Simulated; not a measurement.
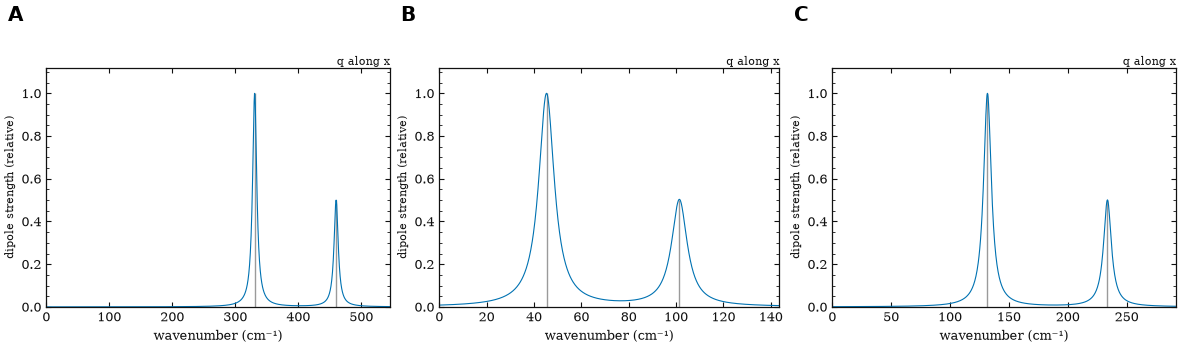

Each panel shows the polar optical modes, transverse and longitudinal, approaching the zone centre along x for one of these solids: Li₂S, Fm-3m (No. 225), 15.2 Å³/atom; NaCl, Fm-3m (No. 225), 24.2 Å³/atom; TlBr, Fm-3m (No. 225), 38.9 Å³/atom.

Method: optical phonons of an insulator on the approach to the zone centre along x, y and z with the field of polar modes, imaginary frequencies are negative; plane waves with PAW datasets. Level: PBE, no spin polarisation.

Match the panels to the solids.

Answer. A is Li₂S (strongest line at 330.8, highest clear line at 460.1 cm⁻¹); B is TlBr (strongest line at 45.3, highest clear line at 101.4 cm⁻¹); C is NaCl (strongest line at 131.8, highest clear line at 233.7 cm⁻¹).

Timing: 3 timed runs behind this (PBE phonon) needed 27 s to 2 min of wall time each, on one thread of Arm Neoverse N1 (where recorded). Some hosts were shared, and the program was a development build.
